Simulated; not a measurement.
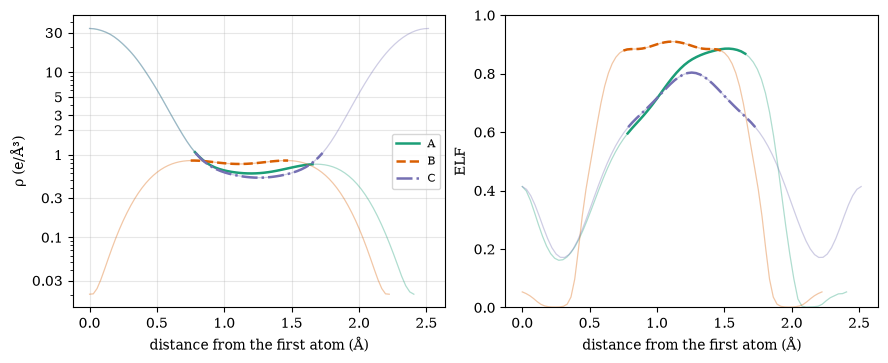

The picture shows: AsP. Valence electron density and ELF along straight lines between neighbouring atoms. Thin, pale parts lie inside the atomic spheres.

Space group C2/m; a cell that goes back to a database of computed crystals (as listed there, or changed since), not necessarily the ambient phase; started from the database structure prototype, which need not be the ambient phase; changed on purpose from its base cell (hydrostatic strain +4.7%); computed pressure about −4 GPa in this cell.

Computed with DFT, HSE06, plane waves, PAW.

In a PAW calculation such maps are meaningful between the atoms, not at the nuclei.

Question: Which curve belongs to which contact (As–As, As–P and P–P)? The first atom named is at distance zero.

Answer: Curve A: As–P (2.41 Å): ρ at the midpoint is about 0.59 e/Å³; the ELF peaks at about 0.90 between the atoms, as expected for localised, covalent bonding. Curve B: P–P (2.22 Å): the density is about 0.77 e/Å³ at the midpoint; the ELF peaks at about 0.90 between the atoms; a shared electron pair. Curve C: As–As (2.52 Å): ρ is about 0.53 e/Å³ halfway; the ELF peaks at about 0.80 between the atoms; localised, covalent bonding.

Run time: the HSE06 single point behind this (4 atoms in its input) took 2.4 min of wall time on 4 threads of Arm Neoverse V1, with a peak memory of 3.5 GiB. Command: `dft run input.yaml --threads 4 --pin off --max-ram 4608MiB --backend cpu --events-out ev --progress --plain --runs-dir out`. The host was shared, and the program was a development build.
